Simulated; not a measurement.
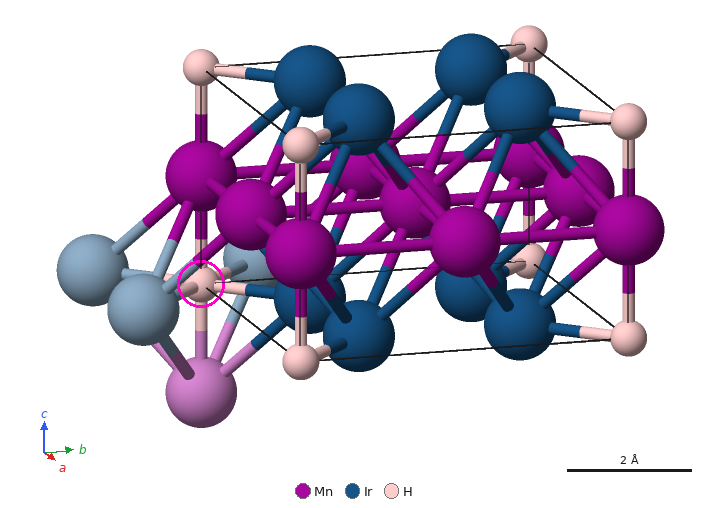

The image is a ball-and-stick drawing of a crystal, viewed slightly off an axis. The conventional unit cell is outlined; an atom on or near a face, edge or corner is repeated at each equivalent position. The neighbours of the ringed atom that lie outside the box are added in fainter colours.

Cell dimensions are a = 5.57 Å, b = 5.57 Å, c = 3.62 Å, α = 90.00°, β = 90.00°, γ = 90.00°.

### Work out the formula from the picture.

Mn4HIr4. The cell holds 4 Mn, 1 H, 4 Ir, counting shared atoms by their share.

### One atom is circled. What is it, and what surrounds it?

It is the only hydrogen atom in the cell, bonded to four Ir and two Mn in a distorted octahedral arrangement (about 2.0 Å to Ir, 1.8 Å to Mn).

### Which of the 230 space groups is it?

P4/mmm (No. 123), with Mn on 1b, Mn on 2e, Mn on 1d, Ir on 4j and H on 1a.

### Describe the bonded network.

The bonds build a three-dimensional framework.

The model was built from a structure based on an entry of the Crystallography Open Database. The geometry comes from a coarse first relaxation with the program, DFT PBE, scalar-relativistic, plane waves, PAW.

Timing: the PBE cell relaxation behind this (9 atoms in its input) needed 72 s of wall time on 2 threads of AMD EPYC 7B13 (Zen 3), with a peak memory of 0.77 GiB. The command was `dft run input.yaml --threads 2 --pin off --max-ram 5120MiB --backend cpu --events-out ev --progress --plain --runs-dir out`. The host was shared, and the program was a development build.
